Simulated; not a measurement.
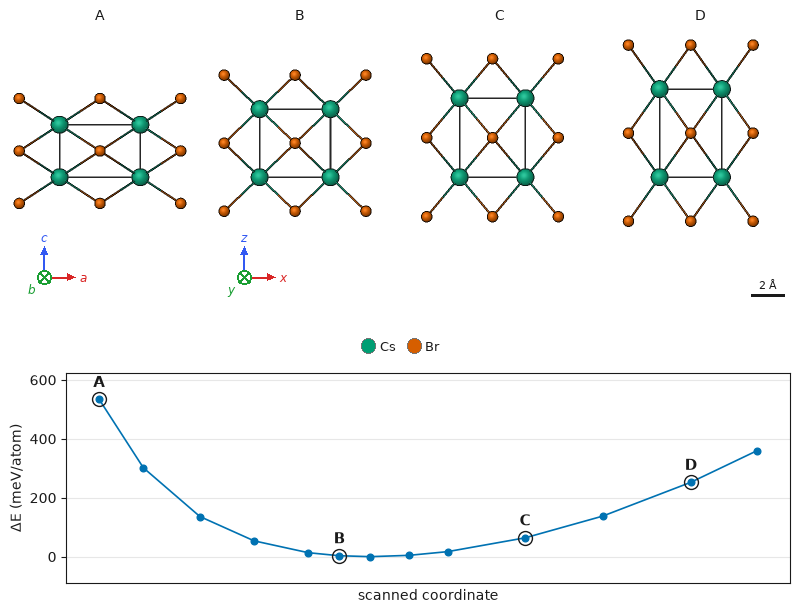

Frames of a one-coordinate scan of a crystal of CsBr (Pm-3m). x, y and z are the Cartesian axes of the input. The picture is a ball-and-stick view of the cell of the calculation, seen along the b axis.

These are results of DFT PBE, scalar-relativistic, plane waves, PAW, not measurements. (plane-wave cutoff 420 eV; k-point mesh 6 × 6 × 6; occupations gaussian; smearing width 0.05 eV; no spin polarisation). Energies (free energies at the smearing named) are counted from the cell as listed in its source, which wasn't relaxed.

**Which coordinate changes from frame to frame?**

The ratio of the cell's length along z to its lengths across, counted as 1 for the reference, is changed at fixed volume (a tetragonal or Bain path), with the atoms kept at their fractional coordinates. In the frames the relative ratio is 0.65 (A), 0.96 (B), 1.20 (C), 1.414 (D). The lowest computed point lies at the relative ratio 1.00 (0 meV/atom). At the ends of the scan the energy is 534 meV/atom (0.65) and 360 meV/atom (1.50). The unrelaxed reference is under a pressure of 1.1 GPa. The distortion takes the space group from Pm-3m to P4/mmm. At the relative ratio 1.50 the cell of the drawing goes a 4.286 → 3.744 Å, b 4.286 → 3.744 Å, c 4.286 → 5.616 Å.

Timing: 13 of the runs behind this (PBE single point; inputs of 2 atoms) took 1.6 to 4.5 s of wall time each (median 3 s), on one thread of Arm Neoverse V1. Launch command: `dft run input.yaml --threads 1 --pin off --max-ram 2560MiB --backend cpu --events-out ev --progress --plain --runs-dir out`. The hosts were shared, and the program was a development build.
